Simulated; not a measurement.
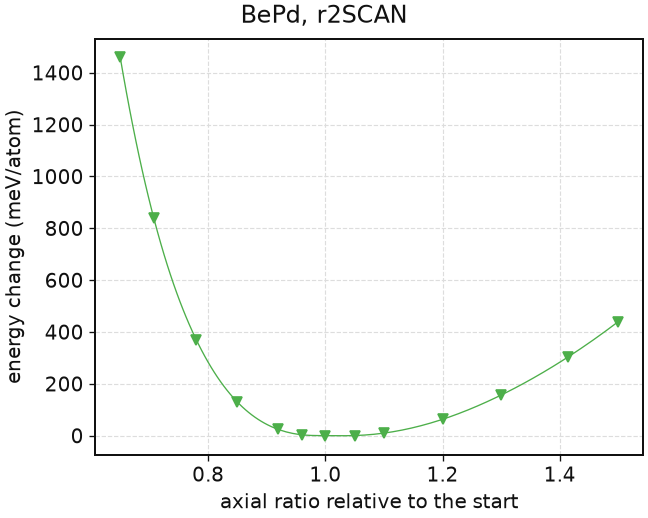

Plotted: energy change against relative axial ratio for BePd, space group Pm-3m (No. 221).

The given structure:
```yaml
crystal:
  lattice:
    - [2.81300, 0.00000, 0.00000]
    - [0.00000, 2.81300, 0.00000]
    - [0.00000, 0.00000, 2.81300]
  atoms:
    - { symbol: Be, position: [0.00000, 0.00000, 0.00000] }
    - { symbol: Pd, position: [0.50000, 0.50000, 0.50000] }
```

Method: deformation of a crystal at fixed volume, lengths along the axis scaled against those across it, fractional coordinates fixed, by plane-wave density functional theory with PAW datasets, free energies less that of the undisturbed cell, pressure positive in compression; scalar-relativistic. Level: r2SCAN, no spin polarisation.

```json
{"setting": "wave cutoff", "value": "500 eV"}
{"setting": "k mesh", "value": "18×18×18"}
{"setting": "occupations", "value": "Gaussian"}
{"setting": "smearing width", "value": "0.15 eV"}
{"setting": "k shift", "value": "(0, 0, 0) (mesh steps)"}
{"setting": "start", "value": "as given"}
{"setting": "path", "value": "tetragonal"}
{"setting": "axis direction", "value": "(0, 0, 1) (Cartesian unit vector)"}
```

From this curve and the settings, what does the calculation give for the pressure at the same points?

The pressure goes from 51.4 GPa at relative axial ratio 0.650 to 17.8 GPa at 1.500, not monotonically, with a low of −0.1 GPa at 1.000, and changes sign near 0.99 and 1.02.

| axial ratio relative to the start | pressure (GPa) |
| --- | --- |
| 0.650 | 51.4 |
| 0.707 | 31.0 |
| 0.780 | 14.5 |
| 0.850 | 5.6 |
| 0.920 | 1.3 |
| 0.960 | 0.2 |
| 1.000 | −0.1 |
| 1.050 | 0.1 |
| 1.100 | 1.0 |
| 1.200 | 3.8 |
| 1.300 | 7.6 |
| 1.414 | 13.1 |
| 1.500 | 17.8 |

Caveats: reference crystal is not relaxed.

Timing: 13 of the runs behind this (r2SCAN single point; inputs of 2 atoms) took 10 to 26 s of wall time each (median 21 s), on one thread of Arm Neoverse V1 or Arm Neoverse V2. Launch command: `dft run input.yaml --threads 1 --pin off --max-ram 2560MiB --backend cpu --events-out ev --progress --plain --runs-dir out`. The hosts were shared with other jobs. The program was a development build.
